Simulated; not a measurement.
**HfN: single-point calculation (part 2 of 2)**

HfN (Fm-3m, 54 atoms in the cell); DFT PBE, scalar-relativistic, plane waves, PAW, no spin polarisation; cutoff 420 eV, 2×2×2 k-mesh, Gaussian smearing of 0.05 eV. The structure derives from an entry of the Crystallography Open Database.

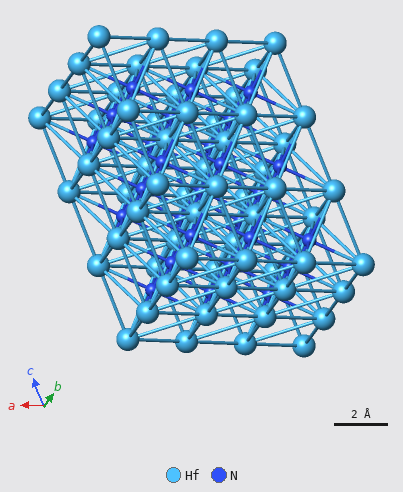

The structure (ball-and-stick view of the cell of the calculation, seen at an oblique angle). An atom can appear more than once, as a periodic image.

Output, continued:
```
--- Forces (eV/Å), atoms counted from 1 ---
  atom   1  Hf     0.00000000    -0.00000000     0.00000000
  atom   2  Hf     0.00000000    -0.00000000     0.00000000
  atom   3  Hf    -0.00000000    -0.00000000    -0.00000000
  atom   4  Hf    -0.00000000    -0.00000000     0.00000000
  atom   5  Hf     0.00000000    -0.00000000     0.00000000
  atom   6  Hf    -0.00000000    -0.00000000     0.00000000
  atom   7  Hf     0.00000000    -0.00000000    -0.00000000
  atom   8  Hf     0.00000000    -0.00000000    -0.00000000
  atom   9  Hf    -0.00000000    -0.00000000    -0.00000000
  atom  10  Hf     0.00000000    -0.00000000     0.00000000
  atom  11  Hf     0.00000000    -0.00000000     0.00000000
  atom  12  Hf     0.00000000    -0.00000000     0.00000000
  atom  13  Hf     0.00000000    -0.00000000     0.00000000
  atom  14  Hf     0.00000000    -0.00000000     0.00000000
  atom  15  Hf     0.00000000     0.00000000     0.00000000
  atom  16  Hf     0.00000000     0.00000000     0.00000000
  atom  17  Hf     0.00000000    -0.00000000    -0.00000000
  atom  18  Hf     0.00000000    -0.00000000    -0.00000000
  atom  19  Hf     0.00000000     0.00000000    -0.00000000
  atom  20  Hf     0.00000000    -0.00000000    -0.00000000
  atom  21  Hf     0.00000000     0.00000000    -0.00000000
  atom  22  Hf     0.00000000    -0.00000000    -0.00000000
  atom  23  Hf     0.00000000    -0.00000000     0.00000000
  atom  24  Hf     0.00000000    -0.00000000    -0.00000000
  atom  25  Hf     0.00000000    -0.00000000    -0.00000000
  atom  26  Hf     0.00000000    -0.00000000    -0.00000000
  atom  27  Hf     0.00000000    -0.00000000    -0.00000000
  atom  28  N     -0.00000000    -0.00000000    -0.00000000
  atom  29  N     -0.00000000     0.00000000     0.00000000
  atom  30  N     -0.00000000     0.00000000    -0.00000000
  atom  31  N     -0.00000000     0.00000000     0.00000000
  atom  32  N     -0.00000000     0.00000000    -0.00000000
  atom  33  N     -0.00000000     0.00000000    -0.00000000
  atom  34  N      0.00000000     0.00000000     0.00000000
  atom  35  N     -0.00000000     0.00000000    -0.00000000
  atom  36  N     -0.00000000     0.00000000    -0.00000000
  atom  37  N      0.00000000    -0.00000000     0.00000000
  atom  38  N     -0.00000000     0.00000000    -0.00000000
  atom  39  N     -0.00000000     0.00000000     0.00000000
  atom  40  N     -0.00000000     0.00000000     0.00000000
  atom  41  N     -0.00000000     0.00000000     0.00000000
  atom  42  N     -0.00000000     0.00000000    -0.00000000
  atom  43  N      0.00000000     0.00000000    -0.00000000
  atom  44  N     -0.00000000     0.00000000    -0.00000000
  atom  45  N     -0.00000000    -0.00000000    -0.00000000
  atom  46  N     -0.00000000     0.00000000     0.00000000
  atom  47  N     -0.00000000    -0.00000000    -0.00000000
  atom  48  N     -0.00000000     0.00000000    -0.00000000
  atom  49  N     -0.00000000     0.00000000     0.00000000
  atom  50  N     -0.00000000    -0.00000000    -0.00000000
  atom  51  N     -0.00000000     0.00000000     0.00000000
  atom  52  N      0.00000000     0.00000000     0.00000000
  atom  53  N      0.00000000     0.00000000    -0.00000000
  atom  54  N      0.00000000     0.00000000     0.00000000
  max |Σ_I F_I| component: 2.08e-25 eV/Å
--- Band table (eV) ---
  k-point 0: bands = ["-38.7540", "-38.7073", "-38.7073", "-38.7073", "-38.7073", "-38.7073", "-38.7073", "-38.7073", "-38.7073", "-38.6919", ... 276 levels left out ..., "11.4199", "11.4199", "11.4199", "11.4199", "11.4199", "11.4199", "11.4199", "11.4235", "11.4235", "11.4235", "11.4235", "11.4235", "11.4235", "11.4235", "11.4235", "11.4438", "11.4438", "11.4438", "11.4461", "11.4461", "11.4461", "11.4461", "11.4461", "11.4461", "11.4461", "11.4461", "11.4766", "11.4766", "11.4766",
      "11.4766", "11.4766", "11.4766", "11.4766", "11.4766", "11.4766", "11.4766", "11.4766", "11.4766", "16.3392", "16.3392", "16.3392", "16.3392", "16.3392", "16.3392", "16.3392", "16.3392", "16.8623", "16.8623", "16.8623", "16.8623", "16.8623", "16.8623", "16.8623", "16.8623", "16.8623", "16.8623", "16.8623", "16.8623", "17.3236", "17.3236", "17.3236", "17.3236", "17.3236", "17.3236", "18.3192", "18.3192", "18.3192", "18.3192", "18.3192",
      "18.3192", "18.3192", "18.3192", "18.3192", "18.3192", "18.3192", "18.3192", "18.3192", "18.3192", "18.3192", "18.3192", "18.4236", "18.4236", "18.4236", "18.4236", "18.4236", "18.4236", "18.4236", "18.4236", "18.4236", "18.4236", "18.4236", "18.4236", "18.5292", "18.5292", "18.5292", "18.5292", "18.5292", "18.5292", "18.5292", "18.5292", "18.5292", "18.5292", "18.5292", "18.5292", "20.1920", "20.1920", "20.1920", "20.1920", "20.1920",
      "20.1920", "20.1920", "20.1920", "20.1920", "20.1920", "20.1920", "20.1920", "20.7846", "20.7846", "20.7846", "20.7846", "20.7846", "20.7846", "21.0565", "21.0565", "21.0565", "23.6161", "23.6161", "23.6161", "24.5445", "24.5445", "24.5445", "24.5445", "24.5445", "24.5445", "24.5445", "24.5445", "24.5445", "24.5445", "24.5445", "24.5445", "25.3445", "25.3445", "25.3445", "25.3445", "25.3445", "25.3445", "25.3445", "25.3445", "25.7920",
      "25.9475", "25.9475", "26.3474", "26.3474", "26.3474", "26.3474", "26.3474", "26.3474", "26.3474", "26.3474", "26.3474", "26.3474", "26.3474", "26.3474", "26.3474", "26.3474", "26.3474", "26.3474", "27.1280", "27.1280", "27.1280", "27.1280", "27.1280", "27.1280", "27.1280", "27.1280", "27.1280", "27.1280", "27.1280", "27.1280", "27.4602", "27.4602", "27.4602", "27.4602", "27.4602", "27.4602", "27.7396", "27.7396", "27.7396", "27.7396",
      "27.7396", "27.7396", "27.7396", "27.7396", "27.7396", "27.7396", "27.7396", "27.7396", "28.1519", "28.1519", "28.1519"]
  k-point 1: bands = ["-38.7385", "-38.7385", "-38.7074", "-38.7074", "-38.7074", "-38.7074", "-38.7074", "-38.7074", "-38.6917", "-38.6917", ... 276 levels left out ..., "11.4256", "11.4256", "11.4256", "11.4256", "11.4256", "11.4256", "11.4257", "11.4257", "11.4257", "11.4257", "11.4290", "11.4290", "11.4290", "11.4290", "11.4290", "11.4290", "11.4312", "11.4312", "11.4312", "11.4312", "11.4312", "11.4312", "11.4446", "11.4446", "11.4469", "11.4789", "11.4789", "11.4789", "11.4789",
      "11.4789", "11.4789", "11.4944", "11.4944", "11.4944", "11.4944", "11.4944", "11.4944", "11.5920", "15.0619", "15.9825", "15.9825", "15.9825", "15.9825", "15.9825", "15.9825", "16.9057", "16.9057", "16.9057", "16.9057", "16.9057", "16.9057", "16.9176", "16.9176", "16.9176", "16.9176", "16.9176", "16.9176", "17.7592", "17.7592", "17.8404", "17.8404", "17.8404", "17.8404", "17.8404", "17.8404", "18.0037", "18.0037", "18.0037", "18.0037",
      "18.0037", "18.0037", "18.3629", "18.3629", "18.3629", "18.3629", "18.3629", "18.3629", "18.4267", "18.4267", "18.4267", "18.4267", "18.4267", "18.4267", "18.4918", "18.4918", "18.4918", "18.4918", "18.4918", "18.4918", "18.7417", "18.7417", "18.7417", "18.7417", "18.7417", "18.7417", "18.9109", "18.9109", "18.9109", "18.9109", "18.9109", "18.9109", "19.0118", "19.0118", "19.3898", "19.3898", "19.3898", "19.3898", "19.3898", "19.3898",
      "19.5624", "19.5624", "19.5624", "19.5624", "19.5624", "19.5624", "19.8091", "19.8091", "19.8091", "19.8091", "22.0764", "22.0764", "22.0764", "22.0764", "22.0764", "22.0764", "22.9157", "22.9157", "22.9157", "22.9157", "22.9157", "22.9157", "24.1071", "24.1071", "24.4521", "24.4521", "24.4521", "24.4521", "25.3073", "25.3073", "25.3073", "25.3073", "25.3073", "25.3073", "25.5287", "25.5287", "25.5287", "25.5287", "25.5287", "25.5287",
      "25.7625", "25.7625", "25.7625", "25.7625", "25.7625", "25.7625", "26.5272", "26.5272", "26.5272", "26.5272", "26.5273", "26.5273", "27.1019", "27.1019", "27.1019", "27.1019", "27.1019", "27.1019", "27.1777", "27.1777", "27.1777", "27.1777", "27.1777", "27.1777", "27.2525", "27.3126", "27.3126", "27.3126", "27.3126", "27.3126", "27.3126", "27.4402", "27.4402", "27.6841", "27.6841", "27.7561", "27.7561", "27.7561", "27.7561", "28.3200",
      "28.3200", "28.3200", "28.3200", "28.3200", "28.3200", "28.4491", "28.4751", "28.4751", "28.4751", "28.4751", "28.4751"]
  k-point 2: bands = ["-38.7333", "-38.7333", "-38.7177", "-38.7177", "-38.7177", "-38.7177", "-38.6866", "-38.6866", "-38.6866", "-38.6866", ... 276 levels left out ..., "11.4254", "11.4254", "11.4280", "11.4280", "11.4280", "11.4280", "11.4280", "11.4280", "11.4280", "11.4280", "11.4287", "11.4287", "11.4287", "11.4287", "11.4361", "11.4361", "11.4361", "11.4361", "11.4427", "11.4427", "11.4427", "11.4427", "11.4532", "11.4532", "11.4532", "11.4532", "11.4532", "11.4532", "11.4532",
      "11.4532", "11.5079", "11.5079", "11.5079", "11.5079", "11.5079", "11.5079", "11.5079", "11.5079", "15.9596", "15.9596", "15.9596", "15.9596", "15.9596", "15.9596", "15.9596", "15.9596", "16.8429", "16.8429", "16.8429", "16.8429", "16.8429", "16.8429", "16.8429", "16.8429", "17.3513", "17.3513", "17.3513", "17.3513", "18.0271", "18.0271", "18.0271", "18.0271", "18.0271", "18.0271", "18.0271", "18.0271", "18.1748", "18.1748", "18.3012",
      "18.3012", "18.3012", "18.3012", "18.3012", "18.3012", "18.3012", "18.3012", "18.3904", "18.3904", "18.3904", "18.3904", "18.4609", "18.4609", "18.4609", "18.4609", "18.5375", "18.5375", "18.5375", "18.5375", "18.5375", "18.5375", "18.5375", "18.5375", "18.5543", "18.6258", "18.6258", "18.6258", "18.6258", "18.7457", "18.7457", "18.7457", "18.7457", "18.8287", "18.8287", "18.8287", "18.8287", "18.8287", "18.8287", "18.8287", "18.8287",
      "19.3783", "19.3783", "19.3783", "19.3783", "20.1412", "20.3513", "20.3513", "20.3761", "20.3761", "20.3761", "20.3761", "22.4301", "22.4301", "23.2240", "23.2240", "23.2240", "23.2240", "23.5911", "23.5911", "23.5911", "23.5911", "23.5911", "23.5911", "23.5911", "23.5911", "24.6865", "24.6865", "24.6865", "24.6865", "24.8320", "24.8320", "24.8320", "24.8320", "24.8551", "24.8551", "24.8551", "24.8551", "24.8551", "24.8551", "24.8551",
      "24.8551", "25.6349", "25.6349", "25.6349", "25.6349", "26.4045", "26.4045", "26.4595", "26.4595", "26.7740", "26.7740", "26.7740", "26.7740", "26.9503", "26.9503", "26.9503", "26.9503", "27.0781", "27.0781", "27.0781", "27.0781", "27.5706", "27.5706", "27.5706", "27.5706", "27.5706", "27.5706", "27.5706", "27.5706", "27.6075", "27.6075", "27.6075", "27.6075", "27.6075", "27.6075", "27.6075", "27.6075", "28.0485", "28.0485", "28.0485",
      "28.0485", "28.0485", "28.0485", "28.0486", "28.0486", "28.0898", "28.1709", "28.1709", "28.1709", "28.1709", "28.1709"]
```

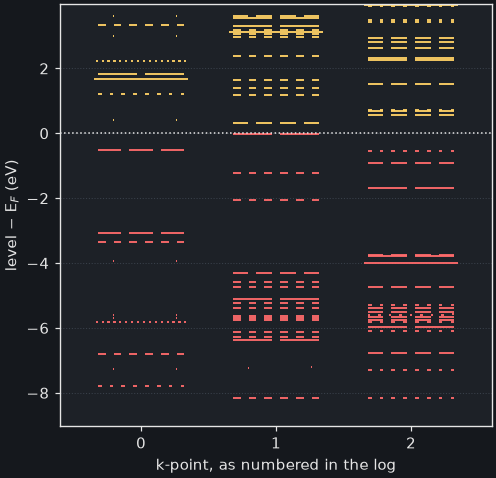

Kohn–Sham levels near the Fermi level (dotted) at the few k-points that the log prints; levels within 0.02 eV of each other stand side by side. The system is metallic on the full mesh.

Timing: the run behind this (54 atoms in its input) needed 6.6 s on 8 threads of Intel Xeon 6975P-C (Granite Rapids), with a peak memory of 4 GiB. Launch command: `dft run input.yaml --threads 8 --pin off --max-ram 16384MiB --backend cpu --events-out ev --progress --plain --runs-dir out`. The host was shared, so the time is rough. The program was a development build.
